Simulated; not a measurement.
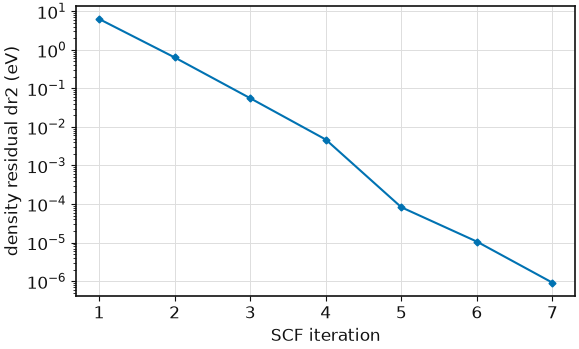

The plot shows the SCF iterations of a calculation: density residual dr2.

TaC (2 atoms in the cell), run with an electronic-structure code.

```
crystal:
  lattice:
    - [0.0, 2.2198225832, 2.2198225832]
    - [2.2198225832, 0.0, 2.2198225832]
    - [2.2198225832, 2.2198225832, 0.0]
  atoms:
    - { symbol: Ta, position: [0.0, 0.0, 0.0] }
    - { symbol: C, position: [0.5, 0.5, 0.5] }
  symmetry: { detect: false }
basis:
  ecutwfc: 420
kpoints:
  mp_grid: { grid: [16, 16, 16] }
hamiltonian:
  xc: pbesol
  hubbard: { sites: [{ species: Ta, l: d, u_eff: 8.0 }], double_counting: fll }
scf:
  occupations: { method: gaussian, width: 0.1 }
output:
  forces: true
  eigenvalues: true
  stress: true
```

Command:
```bash
dft run input.yaml --threads 1 --pin off --max-ram 2560MiB --backend cpu --events-out ev --progress --plain --runs-dir out
```

**Was self-consistency reached?**

It did not finish: the time limit cut it off after 7 iterations. The residual is still falling at the last step (down to 9 × 10⁻⁷).
